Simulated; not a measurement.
The coordinates of a crystal:

```cif
data_structure
_symmetry_space_group_name_H-M 'P 1'
_symmetry_Int_Tables_number 1
_cell_length_a 3.0866
_cell_length_b 3.0866
_cell_length_c 9.1309
_cell_angle_alpha 90.000
_cell_angle_beta 90.000
_cell_angle_gamma 90.000
_cell_volume 86.99
loop_
_atom_site_label
_atom_site_type_symbol
_atom_site_fract_x
_atom_site_fract_y
_atom_site_fract_z
_atom_site_occupancy
Ti1 Ti 0.00000 0.00000 0.35827 1
Ti2 Ti 0.50000 0.50000 0.14173 1
Ag1 Ag 0.00000 0.00000 0.00000 1
Ti3 Ti 0.50000 0.50000 0.85827 1
Ti4 Ti 0.00000 0.00000 0.64173 1
Ag2 Ag 0.50000 0.50000 0.50000 1
```

Q: Describe what this structure looks like.

A: The compound is Ti₂Ag. It belongs to space group I4/mmm (No. 139) and has a body-centred tetragonal lattice. Counting shared atoms by their share gives 4 Ti, 2 Ag, or 6 atoms. The coordination, counted out to bonding distance, is Ti 5 and Ag 8. Not all metal-metal contacts are counted.

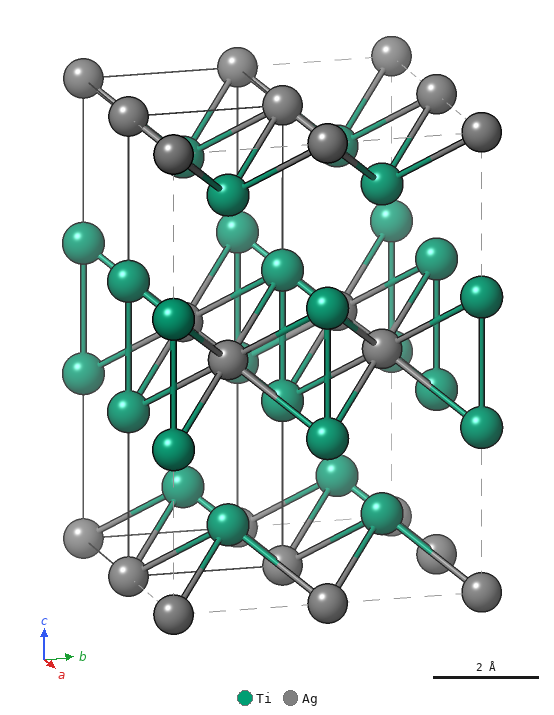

This ball-and-stick model is shown slightly off an axis. 2×2×1 cells are drawn; the solid outline is the conventional unit cell. Colours: titanium teal, silver grey.

The model was built from a structure as deposited in the Crystallography Open Database, with elements exchanged, so it need not be a known form of the compound. The cell was then strained or its atoms displaced on purpose. It went into a calculation with the program.

At this level of theory the cell isn't at rest (compressed, at 41 GPa and force components up to 4.8 eV/Å), so its distances can differ from those at equilibrium, the more so the softer the solid.

The PBE single point behind this (3 atoms in its input) took 25 s of wall time on one thread (processor not recorded). Launch command: `dft run input.yaml --threads 1 --pin off --max-ram 1331MiB --backend cpu --events-out ev --progress --plain --runs-dir out`. The program was a development build.
